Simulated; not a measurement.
**Run report: BiSe, band-structure calculation (part 2 of 2)**

BiSe (slab, 8 atoms in the cell); DFT PBE+D3(BJ), spin-orbit coupling, plane waves, PAW; cutoff 420 eV, 9×9×1 k-mesh, Gaussian smearing of 0.1 eV. The structure derives from an entry of the Crystallography Open Database. It belongs to a series of runs on one base structure; here: bands of the relaxed slab with spin-orbit coupling.

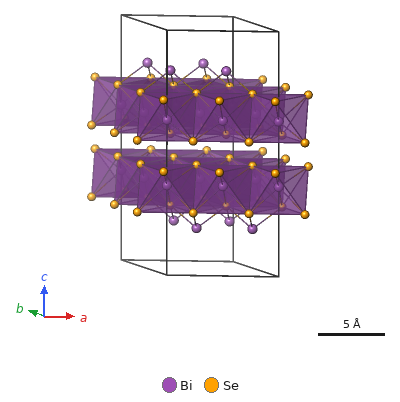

Figure 1. The structure (polyhedral view of the 2 × 2 repeat of the cell, with the vacuum cut short, seen slightly off an axis; polyhedra are completed across the faces of the cell). An atom can appear more than once, as a periodic image.

Output, continued:
```
  k-point 1: bands = ["-45.2470", "-45.2470", "-45.2470", "-45.2470", "-45.2296", "-45.2296", "-45.2296", "-45.2296", "-44.9696", "-44.9696", "-44.9692", "-44.9692", "-44.9352", "-44.9352", "-44.9346", "-44.9346", "-44.3570", "-44.3570", "-44.3570", "-44.3570", "-44.3425", "-44.3425", "-44.3425", "-44.3425", "-44.3343", "-44.3343", "-44.3343", "-44.3343", "-44.0830", "-44.0830", "-44.0828", "-44.0828", "-44.0539", "-44.0539", "-44.0527", "-44.0527", "-44.0385", "-44.0385", "-44.0383", "-44.0383",
      "-21.3338", "-21.3338", "-21.3338", "-21.3338", "-21.3279", "-21.3279", "-21.3272", "-21.3272", "-21.0791", "-21.0791", "-21.0791", "-21.0791", "-21.0422", "-21.0422", "-21.0416", "-21.0416", "-18.3571", "-18.3571", "-18.3556", "-18.3556", "-18.3451", "-18.3451", "-18.3447", "-18.3447", "-18.3401", "-18.3401", "-18.3396", "-18.3396", "-18.1048", "-18.1048", "-18.1045", "-18.1045", "-18.0689", "-18.0689", "-18.0688", "-18.0688", "-18.0538", "-18.0538", "-18.0527", "-18.0527",
      "-11.0971", "-11.0971", "-10.9223", "-10.9223", "-10.3505", "-10.3505", "-9.8562", "-9.8562", "-6.9218", "-6.9218", "-6.7625", "-6.7625", "-5.8180", "-5.8180", "-5.6009", "-5.6009", "-0.2860", "-0.2860", "-0.0217", "-0.0217", "0.0297", "0.0297", "0.1347", "0.1347", "0.4943", "0.4943", "0.6963", "0.6963", "0.8674", "0.8674", "1.1035", "1.1035", "1.2254", "1.2254", "1.3787", "1.3787", "1.8626", "1.8626", "2.2371", "2.2371",
      "2.4090", "2.4090", "2.7222", "2.7222", "3.3552", "3.3552", "3.5770", "3.5770", "4.1192", "4.1192", "4.2016", "4.2016", "4.7633", "4.7633", "4.9689", "4.9689", "5.6279", "5.6279", "5.8122", "5.8122", "5.9660", "5.9660", "6.1886", "6.1886", "6.8187", "6.8187", "7.0187", "7.0187", "7.9643", "7.9643", "8.8364", "8.8364", "9.0084", "9.0084", "9.1048", "9.1048", "9.3489", "9.3489", "9.5997", "9.5997",
      "9.8224", "9.8224", "9.9874", "9.9874", "10.1119", "10.1119", "10.3020", "10.3020"]
  k-point 2: bands = ["-45.2470", "-45.2470", "-45.2470", "-45.2470", "-45.2296", "-45.2296", "-45.2296", "-45.2296", "-44.9695", "-44.9695", "-44.9692", "-44.9692", "-44.9352", "-44.9352", "-44.9347", "-44.9347", "-44.3569", "-44.3569", "-44.3569", "-44.3569", "-44.3425", "-44.3425", "-44.3425", "-44.3425", "-44.3343", "-44.3343", "-44.3343", "-44.3343", "-44.0829", "-44.0829", "-44.0828", "-44.0828", "-44.0538", "-44.0538", "-44.0528", "-44.0528", "-44.0384", "-44.0384", "-44.0383", "-44.0383",
      "-21.3331", "-21.3331", "-21.3330", "-21.3330", "-21.3281", "-21.3281", "-21.3271", "-21.3271", "-21.0781", "-21.0781", "-21.0780", "-21.0780", "-21.0424", "-21.0424", "-21.0414", "-21.0414", "-18.3579", "-18.3579", "-18.3550", "-18.3550", "-18.3465", "-18.3465", "-18.3458", "-18.3458", "-18.3380", "-18.3380", "-18.3376", "-18.3376", "-18.1030", "-18.1030", "-18.1023", "-18.1023", "-18.0705", "-18.0705", "-18.0703", "-18.0703", "-18.0528", "-18.0528", "-18.0513", "-18.0513",
      "-10.8220", "-10.8220", "-10.6653", "-10.6653", "-10.1474", "-10.1474", "-9.6839", "-9.6839", "-6.9174", "-6.9174", "-6.8205", "-6.8205", "-6.2041", "-6.2041", "-6.0853", "-6.0853", "-1.2176", "-1.2176", "-0.7911", "-0.7911", "-0.3673", "-0.3673", "-0.1731", "-0.1731", "0.0615", "0.0615", "0.4205", "0.4205", "0.5807", "0.5807", "0.7346", "0.7346", "1.0079", "1.0079", "1.1537", "1.1537", "1.5628", "1.5628", "2.1328", "2.1328",
      "2.7074", "2.7074", "3.0762", "3.0762", "3.6762", "3.6762", "4.0196", "4.0196", "4.3591", "4.3591", "4.5566", "4.5566", "4.8818", "4.8818", "5.3083", "5.3083", "5.6841", "5.6841", "6.1112", "6.1112", "6.4070", "6.4070", "6.6137", "6.6137", "7.1192", "7.1192", "7.2750", "7.2750", "8.1112", "8.1112", "8.2885", "8.2885", "8.7805", "8.7805", "9.1238", "9.1238", "9.4715", "9.4715", "9.8442", "9.8442",
      "10.1147", "10.1147", "10.2843", "10.2843", "10.4709", "10.4709", "10.6007", "10.6007"]
  k-point 11: bands = ["-45.2470", "-45.2470", "-45.2470", "-45.2470", "-45.2296", "-45.2296", "-45.2296", "-45.2296", "-44.9694", "-44.9694", "-44.9694", "-44.9694", "-44.9349", "-44.9349", "-44.9349", "-44.9349", "-44.3569", "-44.3569", "-44.3569", "-44.3569", "-44.3425", "-44.3425", "-44.3425", "-44.3425", "-44.3343", "-44.3343", "-44.3343", "-44.3343", "-44.0828", "-44.0828", "-44.0828", "-44.0828", "-44.0533", "-44.0533", "-44.0533", "-44.0533", "-44.0383", "-44.0383", "-44.0383", "-44.0383",
      "-21.3327", "-21.3327", "-21.3289", "-21.3289", "-21.3288", "-21.3288", "-21.3276", "-21.3276", "-21.0777", "-21.0777", "-21.0735", "-21.0735", "-21.0429", "-21.0429", "-21.0411", "-21.0411", "-18.3573", "-18.3573", "-18.3558", "-18.3558", "-18.3500", "-18.3500", "-18.3471", "-18.3471", "-18.3339", "-18.3339", "-18.3336", "-18.3336", "-18.1021", "-18.1021", "-18.0922", "-18.0922", "-18.0786", "-18.0786", "-18.0706", "-18.0706", "-18.0501", "-18.0501", "-18.0487", "-18.0487",
      "-9.7406", "-9.7406", "-9.7305", "-9.7305", "-9.3922", "-9.3922", "-9.3638", "-9.3638", "-7.5291", "-7.5291", "-7.4578", "-7.4578", "-7.1091", "-7.1091", "-7.1015", "-7.1015", "-1.9273", "-1.9273", "-1.6368", "-1.6368", "-1.5763", "-1.5763", "-1.3360", "-1.3360", "-0.9941", "-0.9941", "-0.7766", "-0.7766", "-0.0739", "-0.0739", "0.1230", "0.1230", "0.4184", "0.4184", "1.1885", "1.1885", "1.2880", "1.2880", "1.4811", "1.4811",
      "3.4496", "3.4496", "3.5726", "3.5726", "3.8599", "3.8599", "4.2440", "4.2440", "4.7636", "4.7636", "4.9546", "4.9546", "5.7484", "5.7484", "6.1779", "6.1779", "6.4737", "6.4737", "6.5256", "6.5256", "7.1761", "7.1761", "7.2981", "7.2981", "8.9144", "8.9144", "9.1532", "9.1532", "9.2715", "9.2715", "9.3131", "9.3131", "9.4997", "9.4997", "9.5342", "9.5342", "9.5358", "9.5358", "9.9342", "9.9342",
      "10.0181", "10.0181", "10.3736", "10.3736", "10.5468", "10.5468", "10.6091", "10.6091"]
--- Löwdin populations: 8 sites ---
  site symbol       q [e]
     0     Bi     14.8073
     1     Se     16.2853
     2     Bi     14.5131
     3     Se     16.2576
     4     Se     16.2576
     5     Bi     14.5131
     6     Se     16.2853
     7     Bi     14.8073
  spilling = 0.002205 (of n_electrons = 124.000000)
```

File populations.tsv:
```
# site	symbol	l	j	q
# orbitals = lowdin
# n_electrons = 124.000000
# spilling = 0.002205
0	Bi	0_6S	0.5	1.955092
0	Bi	1_6P	0.5	1.581129
0	Bi	1_6P	1.5	1.272602
0	Bi	2_5D	1.5	3.999539
0	Bi	2_5D	2.5	5.998922
1	Se	0_4S	0.5	1.905533
1	Se	1_4P	0.5	1.471660
1	Se	1_4P	1.5	2.908252
1	Se	2_3D	1.5	3.999925
1	Se	2_3D	2.5	5.999938
2	Bi	0_6S	0.5	1.953484
2	Bi	1_6P	0.5	1.148470
2	Bi	1_6P	1.5	1.412781
2	Bi	2_5D	1.5	3.999508
2	Bi	2_5D	2.5	5.998835
3	Se	0_4S	0.5	1.907030
3	Se	1_4P	0.5	1.508745
3	Se	1_4P	1.5	2.842006
3	Se	2_3D	1.5	3.999937
3	Se	2_3D	2.5	5.999927
4	Se	0_4S	0.5	1.907030
4	Se	1_4P	0.5	1.508745
4	Se	1_4P	1.5	2.842006
4	Se	2_3D	1.5	3.999937
4	Se	2_3D	2.5	5.999927
5	Bi	0_6S	0.5	1.953484
5	Bi	1_6P	0.5	1.148470
5	Bi	1_6P	1.5	1.412781
5	Bi	2_5D	1.5	3.999508
5	Bi	2_5D	2.5	5.998835
6	Se	0_4S	0.5	1.905533
6	Se	1_4P	0.5	1.471660
6	Se	1_4P	1.5	2.908252
6	Se	2_3D	1.5	3.999925
6	Se	2_3D	2.5	5.999938
7	Bi	0_6S	0.5	1.955092
7	Bi	1_6P	0.5	1.581129
7	Bi	1_6P	1.5	1.272603
7	Bi	2_5D	1.5	3.999539
7	Bi	2_5D	2.5	5.998922
```

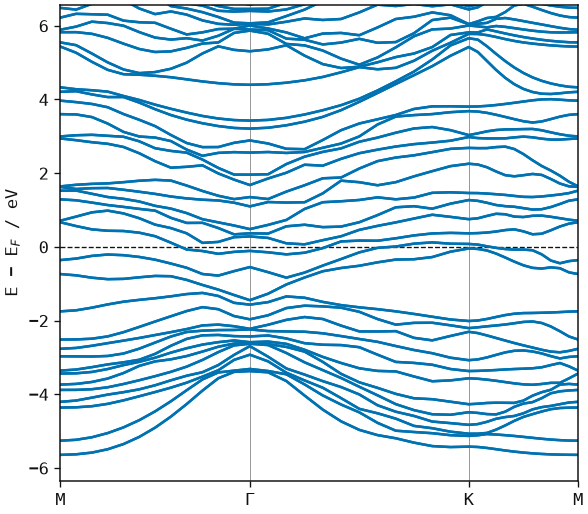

Figure 2. Band structure along M–Γ–K–M, with energies from the Fermi level. Bands cross the Fermi level: a metal at this level of theory.

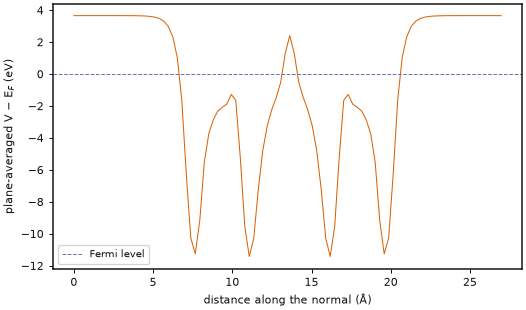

Figure 3. Plane average of the electrostatic potential energy of an electron across the cell, from the Fermi level. The vacuum level lies 3.65 eV above the Fermi level.

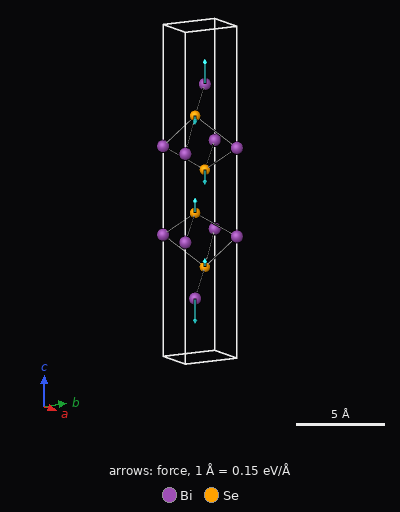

Figure 4. Forces on the atoms as teal arrows (ball-and-stick view of the cell of the calculation, with the vacuum cut short, seen slightly off an axis); the smallest are left out. The largest act on Bi1, Bi8 (0.23 eV/Å); Se4, Se5 (0.15 eV/Å); Se2, Se7 (0.09 eV/Å). Atoms are counted from 1 in the order of the input and aren't labelled in the picture. The geometry is not a stationary point of this energy.

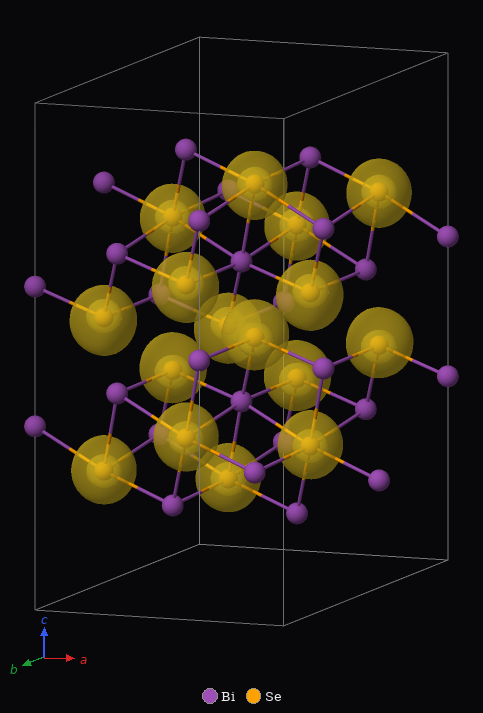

Figure 5. Isosurface of the electron localisation function at 0.7 (yellow), seen at an oblique angle. Core shells and regions of very low density are left out. Sticks mark near contacts. Along the contacts the grid gives the following. Bi–Se (2.88 Å): the ELF peaks at about 0.80 in the valence shell of Se, 0.8 Å from its nucleus, and drops to about 0.35 between the two atoms. Bi–Se (2.94 Å): the ELF peaks at about 0.80 in the valence shell of Se, 0.8 Å from its nucleus, and drops to about 0.30 between the two atoms. In a PAW calculation such maps are meaningful between the atoms, not at the nuclei.

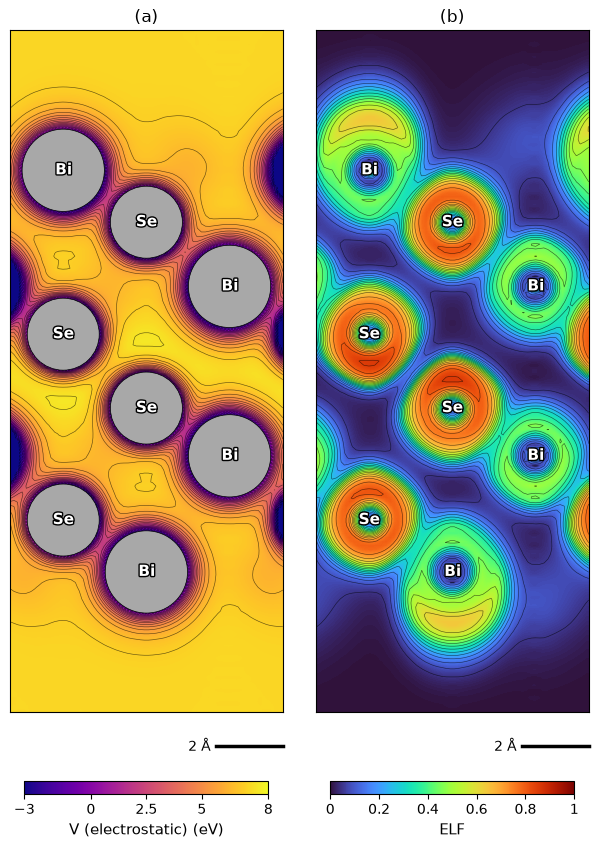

Figure 6. (a) electrostatic potential energy of an electron; (b) ELF on the (110) plane of the calculation cell, a cut from vacuum to vacuum. Grey discs, where drawn, cover atomic cores. Bi–Se (2.88 Å): the ELF peaks at about 0.80 in the valence shell of Se, 0.8 Å from its nucleus, and drops to about 0.35 between the two atoms. Bi–Se (2.94 Å): the ELF peaks at about 0.80 in the valence shell of Se, 0.8 Å from its nucleus, and drops to about 0.30 between the two atoms. Bi–Se (3.15 Å): the ELF peaks at about 0.80 in the valence shell of Se, 0.8 Å from its nucleus, and drops to about 0.25 between the two atoms (no shared pair; the contact is polar).

This output came from the following input.

The input:
```yaml
crystal:
  lattice:
    - [4.3219453255, 0.0, 0.0]
    - [-2.1609726628, 3.7429144457, 0.0]
    - [0.0, 0.0, 27.2495980979]
  atoms:
    - { symbol: Bi, position: [0.6666666667, 0.3333333333, 0.2788328836] }
    - { symbol: Se, position: [0.3333333333, 0.6666666667, 0.3359982671] }
    - { symbol: Bi, position: [0.0, 0.0, 0.4066887523] }
    - { symbol: Se, position: [0.6666666667, 0.3333333333, 0.4593160252] }
    - { symbol: Se, position: [0.3333333333, 0.6666666667, 0.5406839644] }
    - { symbol: Bi, position: [0.0, 0.0, 0.593311241] }
    - { symbol: Se, position: [0.6666666667, 0.3333333333, 0.664001748] }
    - { symbol: Bi, position: [0.3333333333, 0.6666666667, 0.7211671185] }
basis:
  ecutwfc: 420
kpoints:
  mp_grid: { grid: [9, 9, 1] }
  band_path:
    path:
      - [0.5, 0, 0]
      - [0, 0, 0]
      - [0.3333333333333, 0.3333333333333, 0]
      - [0.5, 0, 0]
    npoints: 12
hamiltonian:
  xc: pbe
  dispersion: d3bj
scf:
  occupations: { method: gaussian, width: 0.1 }
  n_extra_bands: 44
output:
  forces: true
  eigenvalues: true
  populations: true
  fatbands: true
  write_density: true
  write_potential: true
  elf: true
  volumetric_format: npy
magnetization:
  noncollinear: true
  spin_orbit: true
efield:
  axis: 3
  dipole_correction: true
  ramp_width: 0.04
```

Launched with:
```bash
dft run input.yaml --threads 4 --pin off --max-ram 9216MiB --backend cpu --events-out ev --progress --plain --runs-dir out
```

Key numbers:

```csv
quantity,value
outcome,converged
electrons treated,124
free energy,−71633.7032 eV
"work function, top face",3.65 eV
"work function, bottom face",3.65 eV
Fermi energy,3.492 eV
gap on the k-point mesh,none (metallic)
net moment of the cell,0.00 μB
integrated absolute moment,0.00 μB
work function (upper face),3.65 eV
largest force (length of the vector),0.233 eV/Å
hardware,"4 threads of Arm Neoverse V1, 24 GiB of memory available, shared host"
wall time,10 min (CPU time 40 min)
peak memory,5.5 GiB
```

Notes:

The program warns: the exchange-correlation potential is rough where the density is thin.
